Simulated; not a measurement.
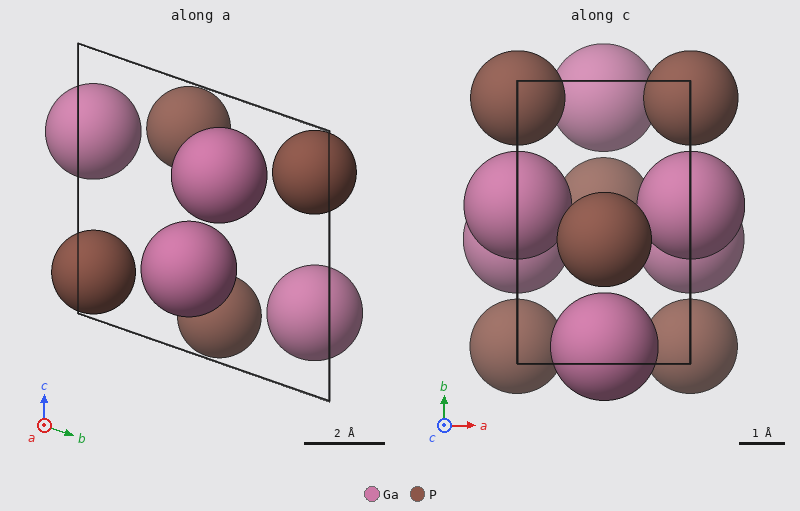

Shown here is a space-filling view of the crystal, taken along the a axis and along the c axis. The edges of the simulation cell are marked.

The run was set up as follows:
```yaml
crystal:
  lattice:
    - [-1.9422824023, 3.3641318034, 0.0]
    - [-5.8268472068, -3.3641318034, 0.0]
    - [1.9422824023, 1.1213772678, 6.4350460282]
  atoms:
    - { symbol: Ga, position: [0.4980016434, 0.9398913685, 0.3067532699] }
    - { symbol: Ga, position: [-0.0019983566, 0.4398913685, 0.3067532699] }
    - { symbol: Ga, position: [0.5019983566, 0.0601086315, 0.6932467301] }
    - { symbol: Ga, position: [0.0019983566, 0.5601086315, 0.6932467301] }
    - { symbol: P, position: [0.4982795227, 0.5612095519, 0.1725150543] }
    - { symbol: P, position: [-0.0017204773, 0.0612095519, 0.1725150543] }
    - { symbol: P, position: [0.5017204773, 0.4387904481, 0.8274849457] }
    - { symbol: P, position: [0.0017204773, 0.9387904481, 0.8274849457] }
basis:
  ecutwfc: 420
kpoints:
  mp_grid: { grid: [8, 4, 4] }
hamiltonian:
  xc: pbe
scf:
  occupations: { method: gaussian, width: 0.05 }
output:
  forces: true
  stress: true
  eigenvalues: true
```
Run as:
```sh
dft run input.yaml --threads 2 --pin off --max-ram 5120MiB --backend cpu --events-out ev --progress --plain --runs-dir out
```

Electronic-structure method: unnamed code, DFT PBE, scalar-relativistic, plane waves, PAW. Parameters: cutoff 420 eV, Brillouin-zone sampling on an 8×4×4 mesh, Gaussian smearing of 0.05 eV, no spin polarisation.

What does the calculation say: metal or gapped?

Answer. A semiconductor at this level, with a gap of 0.74 eV on the k-mesh (the true edges may lie between mesh points, so the gap can be somewhat smaller).

Would the cell expand or shrink if it could?

Answer. The computed pressure is 0.0 GPa, close to zero.

The model was built from a structure listed in the Materials Project. The cell was then strained or its atoms displaced on purpose. It was run through an electronic-structure code as a DFT input.

Time and hardware: the PBE single point behind this (8 atoms in its input) took 22 s of wall time on 2 threads of Intel Xeon Platinum 8259CL (Skylake/Cascade Lake), with a peak memory of 0.72 GiB. The host was shared, so the time is rough. The program was a development build.
